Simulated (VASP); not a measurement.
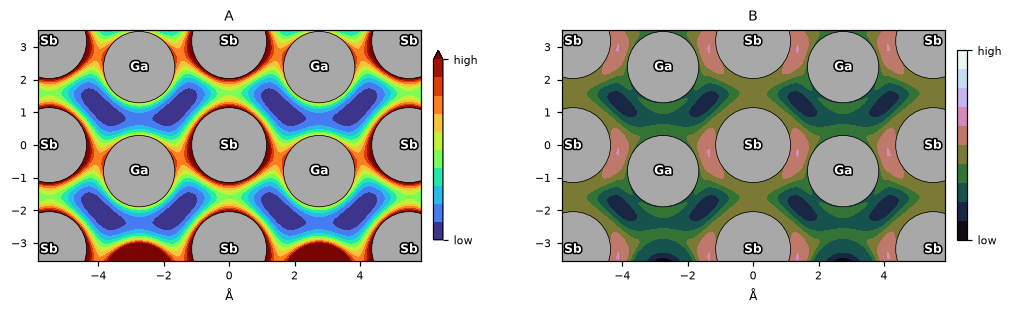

GaSb: 2 fields on the (100) plane of the conventional cell, with unlabelled colour scales. Grey discs cover the atomic cores.

Space group I-4m2; a cell that goes back to a database of computed crystals (as listed there, or changed since), not necessarily the ambient phase.

Level of theory: VASP, Kohn-Sham DFT of a periodic cell, PBE, VASP PAW PBE potentials, gw, light.

Q: Match the panels to the quantities (electron localisation function and valence pseudo-density).

A: Panel A: valence pseudo-density. Panel B: electron localisation function. From the grid: Ga–Sb (2.87 Å): the density is about 0.29 e/Å³ at the midpoint; the ELF reaches about 0.60 near the midpoint. Sb–Sb (3.18 Å): ρ at the midpoint is about 0.21 e/Å³; the ELF is about 0.45 at the midpoint.

Timing: the PBE single point behind this (2 atoms in its input) took 12 s on one MPI rank of AMD EPYC 9R45 (Zen 5). The command was `mpirun -np 1 vasp_std > vasp.out`. The host was shared, so the time is rough.
